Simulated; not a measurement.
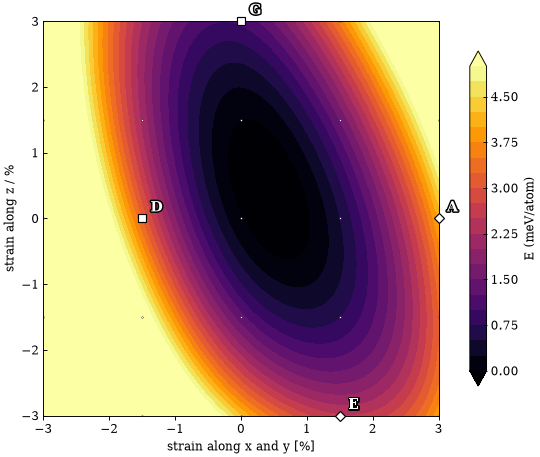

LiCl (Fm-3m, No. 225; 2 atoms in the cell). The cell is strained homogeneously, by one strain along x and y and another along z, with fractional coordinates fixed (x, y and z along the cube axes). Coordinates scanned: (1) strain along x and y; (2) strain along z. Grid: 5 × 5 points. Points are written as (first, second). All energies are given in meV/atom relative to the lowest grid point. The reference cell is the one listed in the database, not relaxed at this level. The calculation used an electronic-structure code, DFT PBE, scalar-relativistic, plane waves, PAW. Settings: cutoff 420 eV, k-mesh 8×8×8, gaussian smearing 0.05 eV, no spin polarisation.

In the figure: filled contours, dots at the grid points, one colour for all values above the top of the scale, lettered points. Between grid points the surface is interpolated.

Is A the lowest point of the computed grid?

No. A lies 4.0 meV/atom above the lowest grid point, which is at (0.0 %, 1.5 %).

Rank the lettered points by energy, lowest first.

G (1.1 meV/atom), E (2.5 meV/atom), D (3.2 meV/atom), A (4.0 meV/atom).
